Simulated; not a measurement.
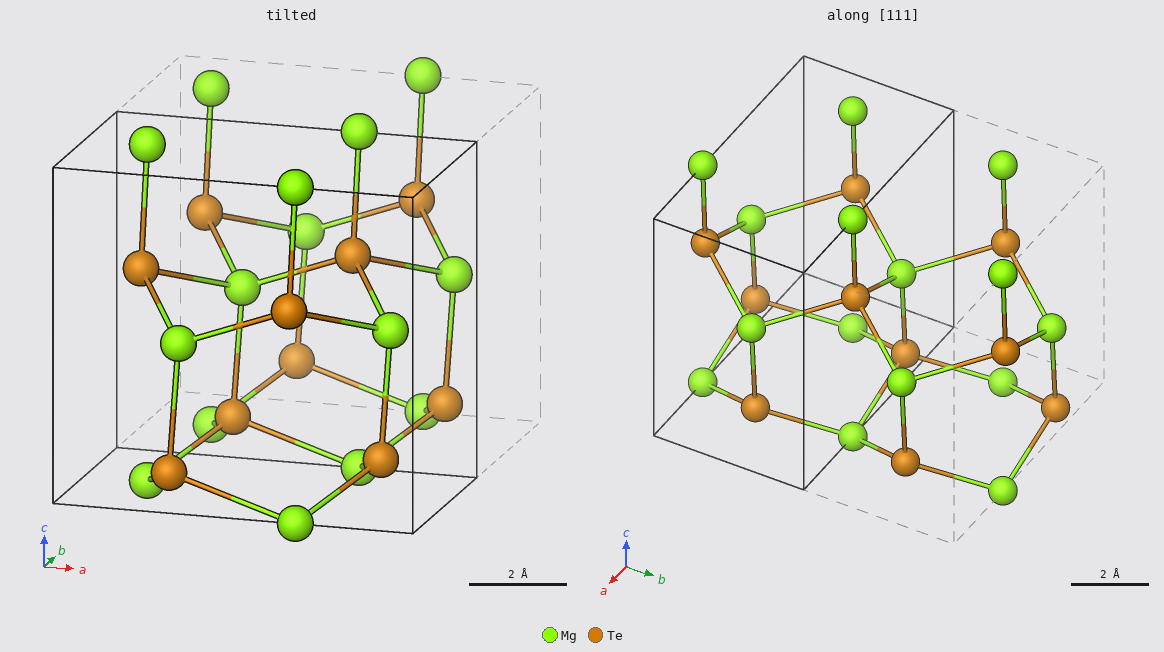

This ball-and-stick model is shown slightly off an axis and along [111]. The conventional unit cell (solid box) is repeated to 1×2×1 cells.

What is this?

The structure is one of MgTe. The atoms follow space group Cm (No. 8); the Bravais lattice is base-centred monoclinic. Content of the cell: 4 Mg, 4 Te (Z = 4). Each Mg atom is coordinated by four Te in a distorted tetrahedral arrangement at about 2.6 to 2.9 Å. Te is linked to four Mg in a distorted tetrahedral arrangement at about 2.6 to 2.9 Å. The bonds build a three-dimensional framework.

It goes back to a structure as deposited in the Crystallography Open Database. The cell was then strained or its atoms displaced on purpose. It was run through an electronic-structure code as a DFT input.

At this level of theory the cell isn't at rest (force components up to 1.3 eV/Å), so its distances can differ from those at equilibrium, the more so the softer the solid.

Cost: the PBE single point behind this (4 atoms in its input) needed 40 s (wall time) on one thread (processor not recorded). The command was `dft run input.yaml --threads 1 --pin off --max-ram 1331MiB --backend cpu --events-out ev --progress --plain --runs-dir out`. The program was a development build.
